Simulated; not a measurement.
# Single-point calculation of MoS₂ (part 2 of 2)

The same run, continued: MoS₂ (slab, 15 atoms in the cell); DFT PBEsol, scalar-relativistic, plane waves, PAW, no spin polarisation; cutoff 420 eV, 9×4×1 k-mesh, Gaussian smearing of 0.05 eV. The structure derives from an entry of the Crystallography Open Database. It belongs to a series of runs on one base structure; here: vacuum: 22.

Geometry of the input (Å; fractional positions):
```
3.1431  0.0000  0.0000
-1.5716  6.3485  0.0000
0.0000  0.0000  35.0250
S  0.8990  0.7980  0.3141
Mo 0.5306  0.0613  0.3333
S  0.6725  0.3451  0.3783
S  0.4296  0.8593  0.3910
Mo 0.0613  0.1226  0.4103
S  0.2032  0.4064  0.4552
S  0.9603  0.9205  0.4679
Mo 0.5919  0.1838  0.4872
S  0.7338  0.4677  0.5321
S  0.4909  0.9818  0.5448
Mo 0.1226  0.2451  0.5641
S  0.2645  0.5289  0.6090
S  0.0216  0.0431  0.6217
Mo 0.6532  0.3064  0.6410
S  0.7951  0.5902  0.6859
```

Output, continued
```
--- Per-component energies (eV) ---
  E_band       = -2057.412602
  E_kinetic    = 3266.752868
  E_local      = -178246.155873  (includes V_loc(G=0)·N_el)
  E_nonlocal   = 1009.798503
  E_hartree    = 87348.638450
  E_xc         = -1868.700993
  E_vxc        = -2009.938489  (∫ρ·V_xc dr)
  E_paw        = -21559.770161  (= ΣΔE_a)
  E_vpaw       = -774.131413  (= ΣTr[D̂ρ^β])
  E_aug_tail   = 0.000161  (compensation charges beyond the density's cutoff)
  E_efield     = 0.002091  (sawtooth field / dipole correction)
  E_vefield    = -1.030038  (∫n·V_field dr)
  E_ewald      = 76702.939663
  E_core_change = 1.665990  (= ΣΔE_core)
  E_smearing   = -0.012961  (= −TS)
  E_closure    = -0.000000  (closes the sum)
  Σ components = -33344.842263   (vs F -33344.842263, Δ=0.00e0)
--- Forces (eV/Å), atoms counted from 1 ---
  atom   1  S      0.00241751     2.21274512    -0.19103732
  atom   2  Mo    -0.00403019    -2.78263694     1.95957545
  atom   3  S      0.00065415     0.02832063    -0.88591947
  atom   4  S      0.00165044     0.47552873    -0.77401763
  atom   5  Mo    -0.00070527     0.06971735    -0.09338891
  atom   6  S      0.00014045     0.01214277     0.02865849
  atom   7  S     -0.00023429    -0.03765911    -0.00437906
  atom   8  Mo     0.00017521    -0.01117652    -0.01385862
  atom   9  S      0.00006538     0.03388824     0.08531245
  atom  10  S      0.00003912     0.00090520    -0.01963981
  atom  11  Mo    -0.00014082    -0.04436806    -0.30163405
  atom  12  S      0.00005946    -0.78849360     0.20492737
  atom  13  S     -0.00021393    -0.25920878     0.99278250
  atom  14  Mo     0.00013710     2.75102828    -0.73022119
  atom  15  S     -0.00001397    -1.66078932    -0.25715425
  max |Σ_I F_I| component: 5.60e-5 eV/Å
--- Stress (GPa, compression-positive) ---
       -1.809192       0.000009       0.000135
        0.000009      -2.009616      -0.389645
        0.000135      -0.389645      -0.935109
  P = ⅓ Tr σ = -1.5846 GPa (-15.846 kbar)
--- Band table (eV; the first three rows and the last of 19) ---
  k-point 0: bands = ["-60.4940", "-60.4629", "-60.4483", "-60.4409", "-60.3903", "-34.8635", "-34.7825", "-34.6920", "-34.6743", "-34.6390", "-34.5910", "-34.5838", "-34.5426", "-34.5245", "-34.5181", "-34.4777", "-34.4606", "-34.4383", "-34.3948", "-34.2169", "-13.9961", "-13.5828", "-12.9868", "-12.4564", "-12.3658", "-12.2939", "-12.0912", "-11.8979", "-11.7292", "-10.9686", "-5.8712", "-5.5997", "-5.4735", "-5.1828", "-4.5089", "-4.3507", "-4.0005", "-3.7514", "-3.6466", "-3.1543", "-2.9923", "-2.9069", "-2.6790", "-2.5576", "-2.3130", "-2.2561", "-2.0598", "-1.9272", "-1.8472", "-1.6027", "-1.5214", "-1.3939", "-1.3309", "-1.1572", "-0.9927", "-0.8816", "-0.7757", "-0.7311", "-0.6712", "-0.5123", "-0.3645", "-0.3587", "-0.0271", "0.2389", "0.8947", "1.3620", "1.4847", "1.6049", "1.9971", "2.4959", "2.5802", "2.6221", "2.7856", "2.9555", "3.0585", "3.1429", "3.1621", "3.2302", "3.3654", "3.6744"]
  k-point 1: bands = ["-60.4940", "-60.4629", "-60.4483", "-60.4409", "-60.3903", "-34.8635", "-34.7825", "-34.6921", "-34.6743", "-34.6391", "-34.5911", "-34.5838", "-34.5427", "-34.5245", "-34.5181", "-34.4777", "-34.4606", "-34.4383", "-34.3948", "-34.2169", "-13.9056", "-13.5002", "-12.9250", "-12.6100", "-12.4299", "-12.3264", "-12.1665", "-11.9491", "-11.7266", "-10.9770", "-5.5662", "-5.4894", "-5.1992", "-4.9867", "-4.5445", "-4.2776", "-3.9311", "-3.8560", "-3.6363", "-3.1973", "-3.0816", "-2.8798", "-2.6779", "-2.5331", "-2.4756", "-2.2629", "-2.1173", "-2.0407", "-1.8573", "-1.7914", "-1.6796", "-1.5085", "-1.4678", "-1.3537", "-1.2524", "-1.0847", "-1.0070", "-0.8323", "-0.7563", "-0.5547", "-0.4562", "-0.1586", "0.2414", "0.5975", "1.0036", "1.4389", "1.4448", "1.5963", "2.0982", "2.5775", "2.6160", "2.7241", "2.8360", "3.0033", "3.0118", "3.1575", "3.1997", "3.2205", "3.3673", "3.5835"]
  k-point 2: bands = ["-60.4940", "-60.4629", "-60.4483", "-60.4409", "-60.3903", "-34.8635", "-34.7825", "-34.6921", "-34.6743", "-34.6391", "-34.5911", "-34.5838", "-34.5427", "-34.5245", "-34.5181", "-34.4777", "-34.4606", "-34.4383", "-34.3948", "-34.2169", "-13.7896", "-13.3970", "-12.8728", "-12.7691", "-12.5407", "-12.3753", "-12.1718", "-12.0347", "-11.7232", "-10.9848", "-5.4750", "-5.0083", "-4.9509", "-4.6890", "-4.6255", "-4.1117", "-4.0343", "-3.7161", "-3.5980", "-3.4479", "-3.1386", "-2.8843", "-2.8512", "-2.7369", "-2.5073", "-2.5020", "-2.2695", "-2.0373", "-2.0189", "-1.8898", "-1.8705", "-1.5958", "-1.4958", "-1.4081", "-1.3782", "-1.2542", "-1.0223", "-0.8881", "-0.7555", "-0.5086", "-0.4783", "-0.1856", "0.3441", "0.8068", "1.1425", "1.4062", "1.5275", "1.5879", "2.1774", "2.5411", "2.6678", "2.9037", "2.9541", "2.9558", "3.0198", "3.1658", "3.1878", "3.2169", "3.3620", "3.5087"]
  k-point 18: bands = ["-60.4677", "-60.4355", "-60.4298", "-60.4245", "-60.3719", "-34.8680", "-34.8317", "-34.7766", "-34.7602", "-34.7169", "-34.6343", "-34.6127", "-34.5994", "-34.5817", "-34.5423", "-34.5405", "-34.5317", "-34.5133", "-34.4990", "-34.4421", "-12.3307", "-12.1950", "-12.0297", "-11.9128", "-11.8689", "-11.8587", "-11.8260", "-11.7800", "-11.1152", "-10.2057", "-5.5731", "-5.5264", "-5.2387", "-5.0788", "-4.9973", "-4.7759", "-4.5491", "-4.4581", "-4.0591", "-4.0326", "-3.8760", "-3.8191", "-3.6870", "-3.5059", "-3.1074", "-2.9850", "-2.9365", "-2.8978", "-2.4177", "-2.2438", "-1.9996", "-1.9313", "-1.6872", "-1.6241", "-1.5432", "-1.3429", "-1.2301", "-1.1668", "-0.9504", "-0.7521", "-0.4715", "-0.2525", "-0.0147", "0.4876", "0.8801", "1.0320", "1.0632", "2.0321", "2.2593", "2.4253", "2.5875", "2.7342", "2.9007", "3.0023", "3.1261", "3.2989", "3.5165", "3.5974", "3.7530", "4.0476"]
```

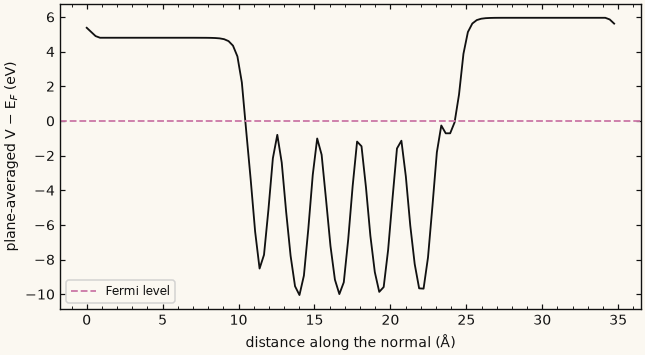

Fig. 1: Plane average of the electrostatic potential energy of an electron across the cell, from the Fermi level. The vacuum level lies 5.96 eV above the Fermi level on the upper side and 4.80 eV on the lower.

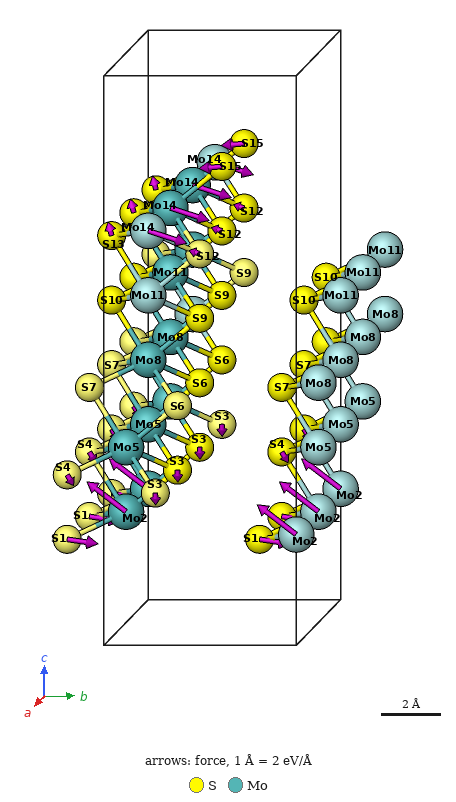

Fig. 2: Forces on the atoms as pink arrows (ball-and-stick view of the 2 × 1 repeat of the cell, with the vacuum cut short, seen slightly off an axis; neighbours outside the cell are drawn fainter; atoms are numbered from 1 in the order of the input); the smallest are left out. The largest act on Mo2 (3.40 eV/Å); Mo14 (2.85 eV/Å); S1 (2.22 eV/Å); S15 (1.68 eV/Å), among others. The geometry is not a stationary point of this energy.

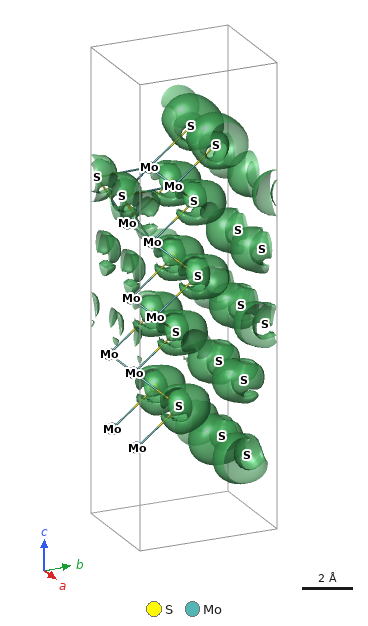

Fig. 3: Isosurface of the electron localisation function at 0.8 (green), seen slightly off an axis. Core shells and regions of very low density are left out. Sticks mark near contacts. Along the contacts the grid gives the following. Mo–S (2.39 Å): the ELF is about 0.45 at the midpoint. The plotted fields are those of the smooth pseudo-waves, so they aren't physical inside the PAW spheres.

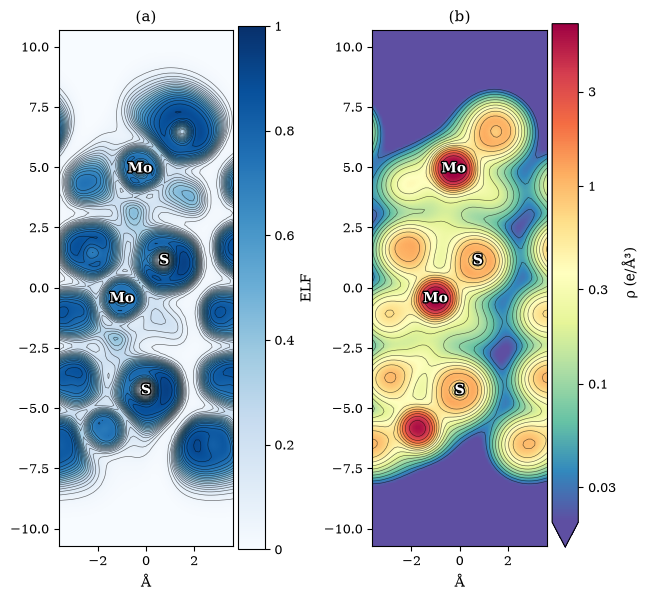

Fig. 4: (a) electron localisation function; (b) valence pseudo-density on the (11̄0) plane of the calculation cell, a cut from vacuum to vacuum. Atoms in the plane: S and Mo. Mo–S (2.39 Å): ρ is about 0.62 e/Å³ halfway; the ELF is about 0.45 at the midpoint. The density dies away to nearly zero in the vacuum. The strong features right at Mo lie inside the PAW spheres (semicore, d or f shells) and say nothing about bonding.

The PBEsol single point behind this (15 atoms in its input) took 27 s on 2 threads of AMD EPYC 9R45 (Zen 5), with a peak memory of 1.6 GiB. Command: `dft run input.yaml --threads 2 --pin off --max-ram 5120MiB --backend cpu --events-out ev --progress --plain --runs-dir out`. The host was shared, and the program was a development build.
